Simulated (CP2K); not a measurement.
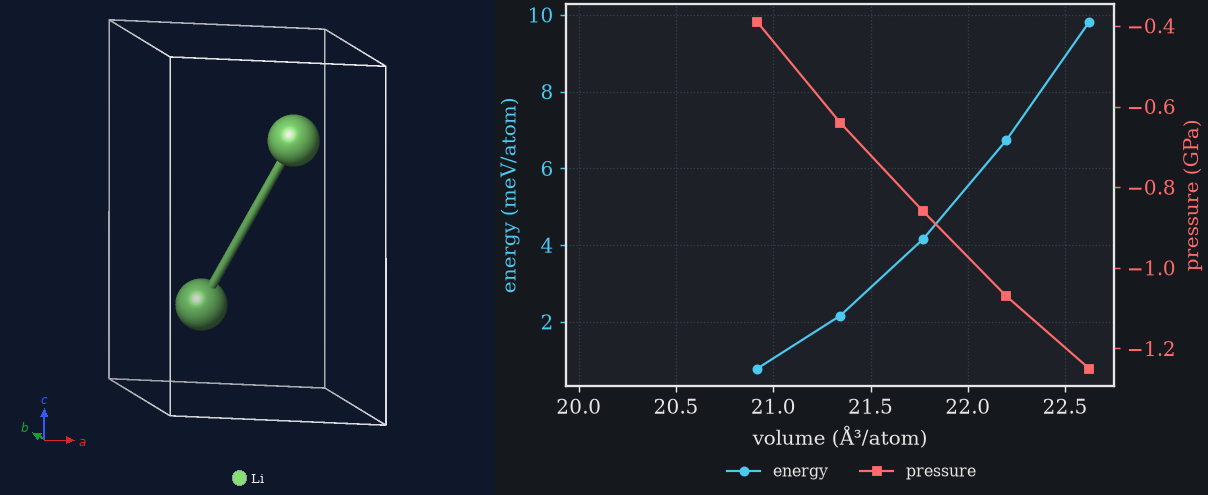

The picture above shows the energy and pressure against volume for Li, space group P6_3/mmc (No. 194). The conventional cell is drawn beside the plot.

Cell as given: a = 3.111 Å, b = 3.111 Å, c = 5.093 Å, α = 90.00°, β = 90.00°, γ = 120.00°; 2 atoms.

Calculation (CP2K 2026.2): DFT in Gaussian orbitals with a plane-wave density, no spin polarisation; energies at scaled volumes of the given cell, shape and fractions fixed, counted from the fit's minimum, third-order Birch-Murnaghan fit. Level: PBE.

- k mesh: 10×10×5
- occupations: Fermi–Dirac
- smearing width: 0.05 eV
- potentials: GTH PBE with UZH TZVP basis
- density cutoff: 6123 eV
- program settings: ngrids 4, basis sets Li TZVP-MOLOPT-PBE-GTH-q3, cutoff ry 450 Ry, rel cutoff ry 60 Ry

The points at volume 20.06 Å³/atom and 20.49 Å³/atom are left out of the plot. What values does the calculation give there?

```
volume (Å³/atom)  energy (meV/atom)  pressure (GPa)
           20.06               0.11            0.17
           20.49               0.08           -0.13
```

Limits of the calculation: the atomic fractions, and in a volume scan the shape, are frozen while scaling, which makes layered, chain and framework solids too stiff.

The PBE equation of state behind this (2 atoms in its input) took 1.7 min of wall time on one thread of Arm Neoverse V1. The host was shared, so the time is rough.
